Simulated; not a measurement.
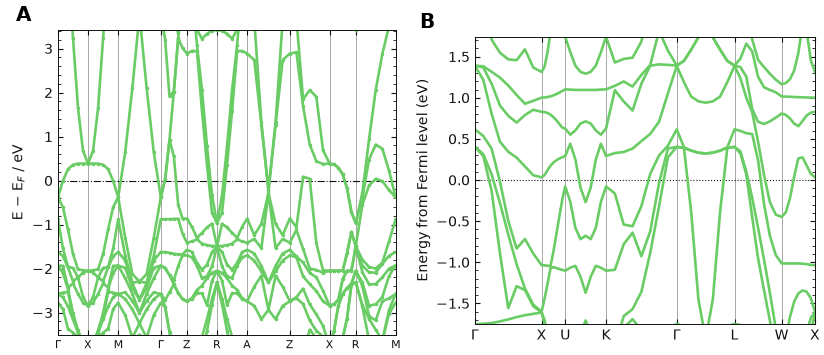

Two computed band structures (energies from the Fermi level, put mid-gap where there is a gap).

Match each plot to its system.
1. ZnPd, space group P4/mmm, 4 atoms in the cell; PBE, the program
2. FeSb, space group Fm-3m (No. 225), 4 atoms in the cell, a structure borrowed from another compound; r2SCAN, the program

Answer. A is 1 (ZnPd: metal, path Γ–X–M–Γ–Z–R–A–Z–X–R–M); B is 2 (FeSb: metal, path Γ–X–U–K–Γ–L–W–X).

Of two timed runs behind this (inputs of 4 atoms), the shorter needed 32 s of wall time and the longer 1.7 min, on one thread (processor not recorded). The program was a development build.
